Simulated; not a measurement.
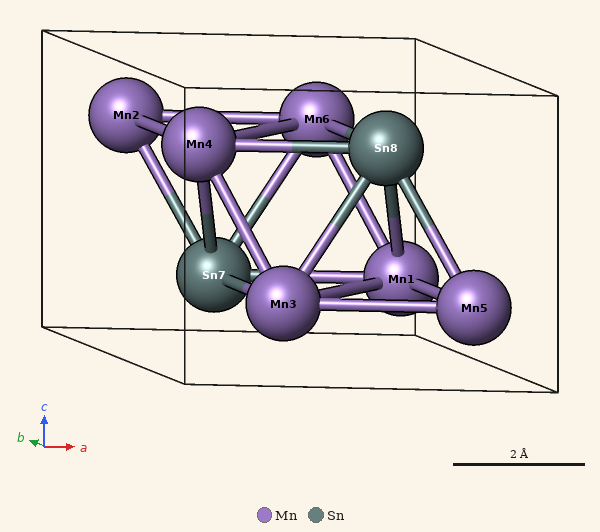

The structure (ball-and-stick view of the cell of the calculation, seen slightly off an axis; atoms are numbered from 1 in the order of the input). An atom can appear more than once, as a periodic image.

## What a change does: single-point calculation on Mn3Sn

System: Mn3Sn (P6₃/mmc, 8 atoms in the cell).
Method of the first run: DFT r2SCAN, scalar-relativistic, plane waves, PAW, spin-polarised.

The structure derives from an entry of the Crystallography Open Database. Text and figures count atoms from 1; the logs count them from 0 in places.

### Input file, the first run
```yaml
crystal:
  lattice:
    - [5.756249646, 0.0, 0.0]
    - [-2.878124823, 4.985058424, 0.0]
    - [0.0, 0.0, 4.596883523]
  atoms:
    - { symbol: Mn, position: [0.8366744529, 0.6733489059, 0.25], spin: 3.5 }
    - { symbol: Mn, position: [0.1633255471, 0.8366744529, 0.75], spin: -3.5 }
    - { symbol: Mn, position: [0.3266510941, 0.1633255471, 0.25], spin: 3.5 }
    - { symbol: Mn, position: [0.1633255471, 0.3266510941, 0.75], spin: -3.5 }
    - { symbol: Mn, position: [0.8366744529, 0.1633255471, 0.25], spin: 3.5 }
    - { symbol: Mn, position: [0.6733489059, 0.8366744529, 0.75], spin: -3.5 }
    - { symbol: Sn, position: [0.3333333333, 0.6666666667, 0.25] }
    - { symbol: Sn, position: [0.6666666667, 0.3333333333, 0.75] }
basis:
  ecutwfc: 500
  ecutrho_ratio: 4
kpoints:
  mp_grid: { grid: [8, 8, 8] }
hamiltonian:
  xc: r2scan
scf:
  occupations: { method: gaussian, width: 0.05 }
  lower_state_search: "off"
output:
  forces: true
  stress: true
  eigenvalues: true
  populations: true
magnetization:
  spin_polarized: true
```

Launched with:
```bash
dft run input.yaml --threads 4 --pin off --max-ram 10240MiB --backend cpu --events-out ev --progress --plain --runs-dir out
```

Hardware: 4 threads of Intel Xeon (Sapphire Rapids), 32 GiB of memory available, shared host.

### Output, shortened to warnings, some set-up lines, iterations and results (the first run)
```
Basis set: ecut = 500 eV, 3377 PW (Γ), exchange–correlation on 180×180×144 points (64 copies of the dense FFT grid, shifted against one another)
Symmetry: 12 space group operations
k-points: 50 of 512 (time reversal used)
Initial density: superposition of atomic densities (chi_scale 0.1, normalization cell)
[...]
SCF iter   1: F=-35499.240636 eV  HF=-35500.122628 eV  |F-HF|=8.82e-1  |Δ(HF+E_count)|=         —  Δρ=3.28e-2 (↑3.28e-2 ↓3.28e-2)  dr2=2.27e0  dr2_τ=4.61e-2  dr2_m=9.40e-1  …
SCF iter   2: F=-35500.240275 eV  HF=-35500.600951 eV  |F-HF|=3.61e-1  |Δ(HF+E_count)|=   4.78e-1  Δρ=2.58e-2 (↑2.58e-2 ↓2.58e-2)  dr2=1.05e0  dr2_τ=1.25e-2  dr2_m=6.55e-1  …
SCF iter   3: F=-35500.924978 eV  HF=-35500.944232 eV  |F-HF|=1.93e-2  |Δ(HF+E_count)|=   3.43e-1  Δρ=1.38e-2 (↑1.38e-2 ↓1.38e-2)  dr2=2.02e-1  dr2_τ=5.12e-3  dr2_m=1.99e-1  …
SCF iter   4: F=-35501.074571 eV  HF=-35501.075845 eV  |F-HF|=1.27e-3  |Δ(HF+E_count)|=   1.32e-1  Δρ=5.01e-3 (↑5.00e-3 ↓5.01e-3)  dr2=2.69e-2  dr2_τ=6.51e-4  dr2_m=2.53e-2  …
SCF iter   5: F=-35501.087913 eV  HF=-35501.087437 eV  |F-HF|=4.77e-4  |Δ(HF+E_count)|=   1.16e-2  Δρ=2.33e-3 (↑2.33e-3 ↓2.33e-3)  dr2=1.36e-2  dr2_τ=1.26e-4  dr2_m=3.19e-3  …
[... 6 lines ...]
SCF iter  12: F=-35501.096174 eV  HF=-35501.096177 eV  |F-HF|=2.97e-6  |Δ(HF+E_count)|=   6.49e-6  Δρ=2.72e-5 (↑2.72e-5 ↓2.72e-5)  dr2=2.98e-6  dr2_τ=3.77e-8  dr2_m=9.55e-8  …
SCF iter  13: F=-35501.096175 eV  HF=-35501.096175 eV  |F-HF|=5.48e-7  |Δ(HF+E_count)|=   2.14e-6  Δρ=1.44e-5 (↑1.44e-5 ↓1.38e-5)  dr2=6.02e-7  dr2_τ=1.15e-8  dr2_m=4.26e-8  …
SCF iter  14: F=-35501.096176 eV  HF=-35501.096176 eV  |F-HF|=1.12e-7  |Δ(HF+E_count)|=   9.13e-7  Δρ=1.13e-5 (↑1.13e-5 ↓1.13e-5)  dr2=2.86e-7  dr2_τ=2.68e-9  dr2_m=3.38e-8  …
SCF iter  15: F=-35501.096176 eV  HF=-35501.096176 eV  |F-HF|=1.18e-8  |Δ(HF+E_count)|=   1.47e-7  Δρ=4.15e-6 (↑4.15e-6 ↓4.14e-6)  dr2=2.56e-8  dr2_τ=6.05e-10  dr2_m=8.08e-9  …
SCF 1 converged in 15 iterations: F = -35501.096176 eV  dr2 = 2.56e-8
this state was not tested for a lower state beside it, because the mixer in use, unlike msr1, does not test its closes by its own steps (another_mixer; see scf.mixing.algorithm and scf.lower_state_search)
SCF converged after 15 iterations
Magnetization: -0.0000 μB (59.0000 up, 59.0000 down)
Absolute magnetization: 23.9610 μB (∫|ρ↑−ρ↓|, with the PAW one-centre terms)
Spin contamination: 11.7834 ħ² per cell (⟨S²⟩ above its minimum at these occupations)
Per-site moments (μB) at R_I (Å): [(3.8000860466298096, 1.1619356192055879), (-3.8000864707615674, 1.161935619205588), (3.800086046629812, 1.161935619205588), (-3.8000864707615682, 1.161935619205588), (3.8000860466298105, 1.161935619205588), (-3.8000864707615687, 1.1619356192055879), …
Free energy (F): -35501.096176 eV
Harris-Foulkes:  -35501.096176 eV  (|F-HF|=1.18e-8)
Internal energy: -35501.088859 eV  (E = F + TS)
E sigma→0 (E₀):  -35501.092518 eV
Entropy (-TS):   -0.007317 eV (-0.915 meV/atom)
Fermi energy:    15.037720 eV
--- Per-component energies (eV) ---
  E_band       = -1651.201967
  E_kinetic    = 2188.073477
  E_local      = -13077.256474  (includes V_loc(G=0)·N_el)
  E_nonlocal   = 1438.309161
  E_hartree    = 5779.179392
  E_xc         = -1398.354749
  E_vxc        = -1165.529303  (∫ρ·V_xc dr)
  E_paw        = -16216.776979  (= ΣΔE_a)
  E_vpaw       = -2672.457745  (= ΣTr[D̂ρ^β])
  E_aug_tail   = -0.000027  (compensation charges beyond the density's cutoff)
  E_vtau       = 79.293204  (kinetic-family band-sum trace: ∫τ·v_τ [+ j·A + Jᵃ·Aᵃ] dr)
  E_ewald      = -14214.035042
  E_core_change = -0.227619  (= ΣΔE_core)
  E_smearing   = -0.007317  (= −TS)
  E_closure    = 0.000000  (closes the sum)
  Σ components = -35501.096176   (vs F -35501.096176, Δ=0.00e0)
--- Forces (eV/Å), atoms counted from 1 ---
  atom   1  Mn     0.00000000     0.22805443     0.00000000
  atom   2  Mn    -0.19750119     0.11402736     0.00000000
  atom   3  Mn    -0.19750093    -0.11402721     0.00000000
  atom   4  Mn    -0.00000000    -0.22805473     0.00000000
  atom   5  Mn     0.19750093    -0.11402721     0.00000000
  atom   6  Mn     0.19750119     0.11402736     0.00000000
  atom   7  Sn    -0.00000000     0.00000000     0.00000000
  atom   8  Sn     0.00000000    -0.00000000     0.00000000
  max |Σ_I F_I| component: 8.33e-17 eV/Å
--- Stress (GPa, compression-positive) ---
        0.972704       0.000000       0.000000
        0.000000       0.972704       0.000000
        0.000000       0.000000       2.360619
  P = ⅓ Tr σ = 1.4353 GPa (14.353 kbar)
--- Löwdin populations: 8 sites ---
  site symbol       q [e]    m [muB]
     0     Mn     14.4087     3.9615
[...]
```

The input of the second run differs as follows (lines with − go, lines with + come):
```diff
-    - { symbol: Mn, position: [0.1633255471, 0.8366744529, 0.75], spin: -3.5 }
+    - { symbol: Mn, position: [0.1633255471, 0.8366744529, 0.75], spin: 3.5 }
-    - { symbol: Mn, position: [0.8366744529, 0.1633255471, 0.25], spin: 3.5 }
+    - { symbol: Mn, position: [0.8366744529, 0.1633255471, 0.25], spin: -3.5 }
```

How does the second run compare with the first run?

With the same functional and potentials, the second run lies 23.3 meV per atom higher. The largest force goes from 0.228 to 0.291 eV/Å. The number of SCF iterations is the same. The irreducible k-points go from 50 to 105. On the same kind of shared host the second run took about 2.1 times as long.

### Output, shortened to warnings, some set-up lines, iterations and results (the second run)
```
Basis set: ecut = 500 eV, 3377 PW (Γ), exchange–correlation on 180×180×144 points (64 copies of the dense FFT grid, shifted against one another)
Symmetry: 4 space group operations
k-points: 105 of 512 (time reversal used)
Initial density: superposition of atomic densities (chi_scale 0.1, normalization cell)
[...]
SCF iter   1: F=-35498.945685 eV  HF=-35500.092239 eV  |F-HF|=1.15e0  |Δ(HF+E_count)|=         —  Δρ=3.45e-2 (↑3.45e-2 ↓3.45e-2)  dr2=2.52e0  dr2_τ=4.80e-2  dr2_m=1.06e0  …
SCF iter   2: F=-35500.055672 eV  HF=-35500.511959 eV  |F-HF|=4.56e-1  |Δ(HF+E_count)|=   4.20e-1  Δρ=2.64e-2 (↑2.64e-2 ↓2.64e-2)  dr2=1.11e0  dr2_τ=1.33e-2  dr2_m=6.90e-1  …
SCF iter   3: F=-35500.762719 eV  HF=-35500.788843 eV  |F-HF|=2.61e-2  |Δ(HF+E_count)|=   2.77e-1  Δρ=1.33e-2 (↑1.33e-2 ↓1.33e-2)  dr2=1.80e-1  dr2_τ=4.87e-3  dr2_m=1.83e-1  …
SCF iter   4: F=-35500.894672 eV  HF=-35500.895232 eV  |F-HF|=5.60e-4  |Δ(HF+E_count)|=   1.06e-1  Δρ=4.67e-3 (↑4.67e-3 ↓4.67e-3)  dr2=1.80e-2  dr2_τ=6.07e-4  dr2_m=2.32e-2  …
SCF iter   5: F=-35500.904288 eV  HF=-35500.906235 eV  |F-HF|=1.95e-3  |Δ(HF+E_count)|=   1.10e-2  Δρ=2.12e-3 (↑2.12e-3 ↓2.12e-3)  dr2=1.00e-2  dr2_τ=1.20e-4  dr2_m=3.14e-3  …
[... 6 lines ...]
SCF iter  12: F=-35500.910128 eV  HF=-35500.910130 eV  |F-HF|=2.19e-6  |Δ(HF+E_count)|=   3.22e-5  Δρ=2.11e-5 (↑2.11e-5 ↓2.10e-5)  dr2=2.06e-6  dr2_τ=1.67e-8  dr2_m=6.70e-8  …
SCF iter  13: F=-35500.910128 eV  HF=-35500.910129 eV  |F-HF|=3.72e-7  |Δ(HF+E_count)|=   1.30e-6  Δρ=1.39e-5 (↑1.39e-5 ↓1.39e-5)  dr2=7.00e-7  dr2_τ=8.14e-9  dr2_m=6.19e-8  …
SCF iter  14: F=-35500.910129 eV  HF=-35500.910129 eV  |F-HF|=1.34e-7  |Δ(HF+E_count)|=   3.15e-7  Δρ=1.00e-5 (↑1.00e-5 ↓1.00e-5)  dr2=2.91e-7  dr2_τ=2.17e-9  dr2_m=1.81e-8  …
SCF iter  15: F=-35500.910129 eV  HF=-35500.910129 eV  |F-HF|=7.47e-9  |Δ(HF+E_count)|=   7.42e-8  Δρ=3.67e-6 (↑3.67e-6 ↓3.66e-6)  dr2=3.53e-8  dr2_τ=3.17e-10  dr2_m=4.56e-9  …
SCF 1 converged in 15 iterations: F = -35500.910129 eV  dr2 = 3.53e-8
this state was not tested for a lower state beside it, because the mixer in use, unlike msr1, does not test its closes by its own steps (another_mixer; see scf.mixing.algorithm and scf.lower_state_search)
SCF converged after 15 iterations
Magnetization: -0.0000 μB (59.0000 up, 59.0000 down)
Absolute magnetization: 23.9660 μB (∫|ρ↑−ρ↓|, with the PAW one-centre terms)
Spin contamination: 11.7899 ħ² per cell (⟨S²⟩ above its minimum at these occupations)
Per-site moments (μB) at R_I (Å): [(3.794774026907986, 1.1619356190463321), (3.8292556761486174, 1.1619356192852157), (3.7947740269079824, 1.161935619046332), (-3.7947741784600475, 1.161935619046332), (-3.8292557721757676, 1.1619356192852157), (-3.7947741784600444, 1.1619356190463321), …
Free energy (F): -35500.910129 eV
Harris-Foulkes:  -35500.910129 eV  (|F-HF|=7.47e-9)
Internal energy: -35500.901376 eV  (E = F + TS)
E sigma→0 (E₀):  -35500.905753 eV
Entropy (-TS):   -0.008752 eV (-1.094 meV/atom)
Fermi energy:    14.878661 eV
--- Per-component energies (eV) ---
  E_band       = -1650.802838
  E_kinetic    = 2187.425605
  E_local      = -13077.057437  (includes V_loc(G=0)·N_el)
  E_nonlocal   = 1438.522288
  E_hartree    = 5779.295163
  E_xc         = -1397.995717
  E_vxc        = -1165.189165  (∫ρ·V_xc dr)
  E_paw        = -16216.828591  (= ΣΔE_a)
  E_vpaw       = -2672.412448  (= ΣTr[D̂ρ^β])
  E_aug_tail   = -0.000027  (compensation charges beyond the density's cutoff)
  E_vtau       = 79.333381  (kinetic-family band-sum trace: ∫τ·v_τ [+ j·A + Jᵃ·Aᵃ] dr)
  E_ewald      = -14214.035042
  E_core_change = -0.227619  (= ΣΔE_core)
  E_smearing   = -0.008752  (= −TS)
  E_closure    = 0.000000  (closes the sum)
  Σ components = -35500.910129   (vs F -35500.910129, Δ=0.00e0)
--- Forces (eV/Å), atoms counted from 1 ---
  atom   1  Mn     0.10664543     0.27057512     0.00000000
  atom   2  Mn    -0.10313611     0.05954566     0.00000000
  atom   3  Mn    -0.18100221    -0.22764522     0.00000000
  atom   4  Mn    -0.10664509    -0.27057490     0.00000000
  atom   5  Mn     0.10313593    -0.05954555     0.00000000
  atom   6  Mn     0.18100219     0.22764481     0.00000000
  atom   7  Sn     0.12572804    -0.07258912     0.00000000
  atom   8  Sn    -0.12572820     0.07258921     0.00000000
  max |Σ_I F_I| component: 2.14e-8 eV/Å
--- Stress (GPa, compression-positive) ---
        1.004433       0.117655       0.000000
        0.117655       1.140289       0.000000
        0.000000       0.000000       1.944424
  P = ⅓ Tr σ = 1.3630 GPa (13.630 kbar)
--- Löwdin populations: 8 sites ---
  site symbol       q [e]    m [muB]
     0     Mn     14.4363     3.9445
[...]
```

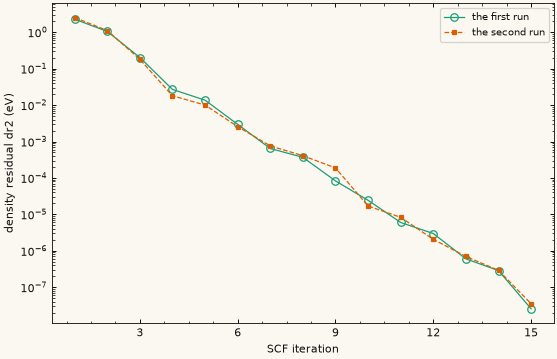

Convergence of the two runs: density residual dr2 against the SCF iteration. The first run takes 15 iterations in all, and the second run takes 15.

### The two runs side by side

| quantity | the first run | the second run |
| --- | --- | --- |
| outcome | converged | converged |
| free energy per atom (eV) | −4437.6370 | −4437.6138 |
| energy per atom, smearing taken to zero (eV) | −4437.6366 | −4437.6132 |
| gap on the mesh (eV) | 0.00 | 0.00 |
| net moment of the cell (μB) | 0.00 | 0.00 |
| absolute moment of the cell (μB) | 23.96 | 23.97 |
| pressure (GPa) | 1.44 | 1.36 |
| largest force (eV/Å) | 0.228 | 0.291 |
| SCF iterations | 15 | 15 |
| irreducible k-points | 50 | 105 |
| plane waves at Γ | 3377 | 3377 |
| wall time (shared host) | 58 s | 2.1 min |

For both runs: Warnings: no lower state was ruled out.
